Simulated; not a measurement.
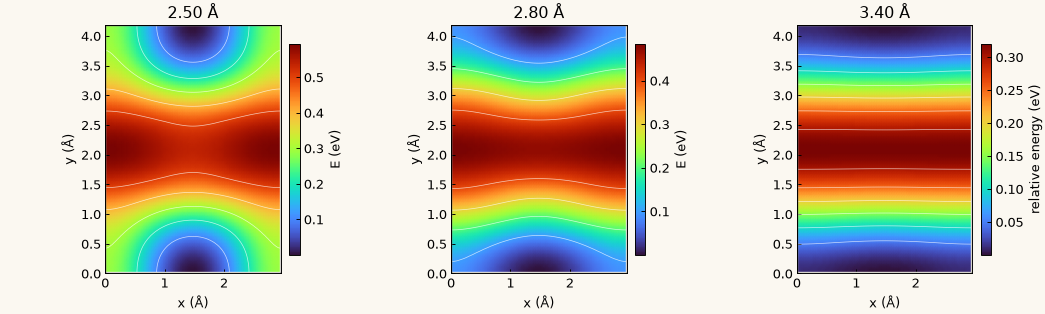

Three maps of one series, each from its own lowest grid point and on its own colour scale; the height changes from map to map. Cu on a Ta(110) slab cut from the Fm-3m phase, its upper half relaxed before the scan (16 atoms of substrate and one adsorbate in a 2 × 2 cell). Cu is moved over the surface cell at a fixed height above a rigid substrate; the origin of the map has the adsorbate above Ta13. Places are given modulo a cell vector. The map is drawn in real space over the plane of the surface. The grid has 6 × 10 points. Places are given in fractions of the 1 × 1 surface cell. Energies are in eV, from the lowest grid point. The runs have no spin polarisation, so an open-shell adsorbate far from the surface lies too high. At a fixed height the lowest place need not be the adsorption site. Level of theory: DFT PBE+D3(BJ), scalar-relativistic, plane waves, PAW. Settings: cutoff 420 eV, k-mesh 5×4×1, gaussian smearing 0.1 eV, no spin polarisation.

The picture shows a smooth colour map with a few white contour lines, the outline of one cell of the plane. Between grid points the surface is interpolated.

The span runs from the lowest to the highest grid point; passes are read from the interpolated surfaces.

| height | lowest grid point | span (eV) | easiest pass (eV) |
| --- | --- | --- | --- |
| 2.50 Å | a bridge site between two Ta atoms | 0.594 | 0.29 |
| 2.80 Å | a bridge site between two Ta atoms | 0.485 | 0.091 |
| 3.40 Å | a bridge site between two Ta atoms | 0.320 | 0.011 |

One more map of the series was computed, for the height 3.10 Å. What do you expect for it?

Answer. A straight line of ln(span) against the height through the 3 maps has the slope −0.7 per Å (a decay length of 1.45 Å) and gives 0.394 eV at 3.10 Å. The computed span is 0.419 eV, above the fit by 6 %. The lowest grid point is a bridge site between two Ta atoms, as for 2.50 Å, 2.80 Å and 3.40 Å. The easiest pass out of the lowest well is about 0.051 eV.

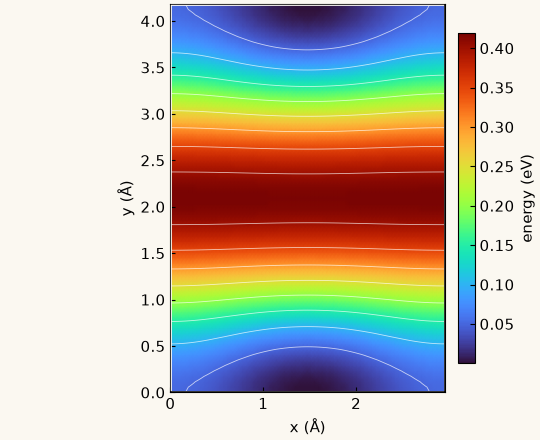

The map for 3.10 Å.

PAW datasets: the set soft_1.

Time and hardware: 4 timed runs behind this (inputs of 17 atoms) took 24 to 37 min of wall time each, on 4 threads of Intel Xeon 6975P-C (Granite Rapids). Launch command: `dft run input.yaml --threads 4 --pin off --max-ram 12288MiB --backend cpu --events-out ev --progress --plain --runs-dir out`. The hosts were shared, so the times are rough. The program was a development build.
